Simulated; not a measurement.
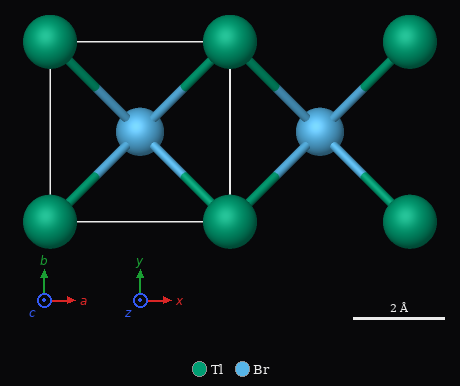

Energy scan for a crystal of TlBr (Pm-3m), in which the cell is strained equally along x and y and separately along z, with the atoms kept at their fractional coordinates. x, y and z are the Cartesian axes of the input. The picture shows the reference cell. A ball-and-stick model of the cell of the calculation, repeated 2 × 1 × 2 with one cell outlined, seen along the c axis.

Method: DFT LDA, scalar-relativistic, plane waves, PAW. Set-up: plane-wave cutoff 420 eV; k-point mesh 8 × 8 × 8; occupations gaussian; smearing width 0.05 eV; no spin polarisation. Energies (free energies at the smearing named) are counted from the cell as listed in its source, which wasn't relaxed.

Input file:
```yaml
crystal:
  lattice:
    - [3.97, 0.0, 0.0]
    - [0.0, 3.97, 0.0]
    - [0.0, 0.0, 3.97]
  atoms:
    - { symbol: Tl, position: [0.0, 0.0, 0.0] }
    - { symbol: Br, position: [0.5, 0.5, 0.5] }
basis:
  ecutwfc: 420
kpoints:
  mp_grid: { grid: [8, 8, 8] }
hamiltonian:
  xc: lda
scf:
  occupations: { method: gaussian, width: 0.05 }
output:
  forces: true
  stress: true
  eigenvalues: true
```

Question: Predict the energy profile on a grid with rows −0.030, −0.015, 0.000, 0.015, 0.030 and columns −0.030, −0.015, 0.000, 0.015, 0.030 (strain along x and y; strain along z).

Answer: Rows: strain along x and y; columns: strain along z; values in meV/atom.

```tsv
	−0.030	−0.015	0.000	0.015	0.030
−0.030	−26.6	−24.8	−21.1	−15.5	−8.3
−0.015	−22.1	−18.4	−13.0	−5.9	2.8
0.000	−12.0	−6.8	0.0	8.4	18.2
0.015	2.9	9.3	17.3	26.7	37.5
0.030	22.0	29.5	38.4	48.6	60.2
```

In pairs of (strain along x and y; strain along z): the lowest computed point lies at (−0.030, −0.030) (−26.6 meV/atom), the highest at (0.030, 0.030) (60.2 meV/atom). It lies on the edge of the grid, so the true minimum may be outside the range scanned. The pressure runs from −3.9 GPa at (0.030, 0.030) to −0.3 GPa at (−0.030, −0.030).

As a map, interpolated between the computed points (dots):

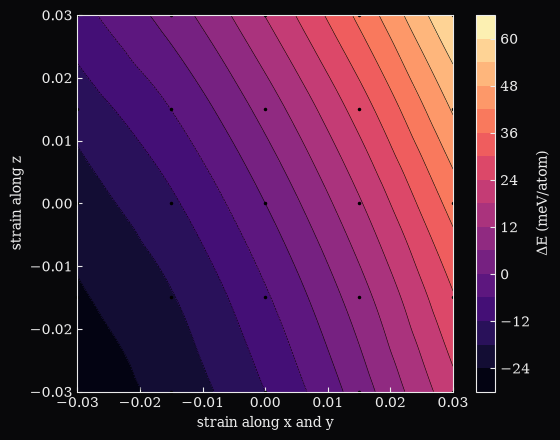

Run times: 25 of the runs behind this (LDA single point; inputs of 2 atoms) needed 1.5 to 3.4 s of wall time each (median 3.1 s), on one thread (processor not recorded). The program was a development build.
